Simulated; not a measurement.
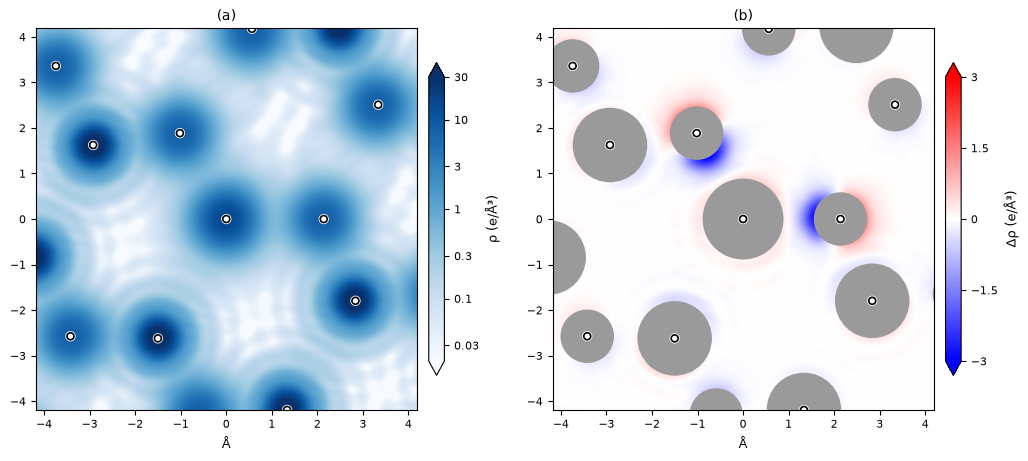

A point defect in ZnO, in a 64-site supercell (relaxed): (a) valence pseudo-density and (b) its difference from the perfect crystal, on a plane through the defect site (centre) and two of its neighbours; periodic copies of the defect may show near the edges. Circles mark nuclei; grey discs cover the cores in (b).

Host space group P4_2/mnm; k mesh 2×2×2, Gaussian smearing of 0.05 eV; spin-polarised. The host cell comes from a database of computed structures, not from a measurement. Periodic copies of the defect are only 8.5 Å apart, so its states may overlap. The defect started at one place with small seeded moments; other sites and spin states weren't tried.

Level of theory: DFT PBE, scalar-relativistic, plane waves, PAW.

### Which defect is it: Sn on a zinc site, an oxygen vacancy or interstitial H?

Sn on a zinc site: the site holds an atom whose density differs from that of its host twins. Counted by group (filled d shells left out), the cell holds 2 valence electrons more than the perfect one, and no moment.

Run times: 3.5 min (neutral defect) and 20 s (perfect supercell), on 8 threads of Arm Neoverse V2, on a shared host.
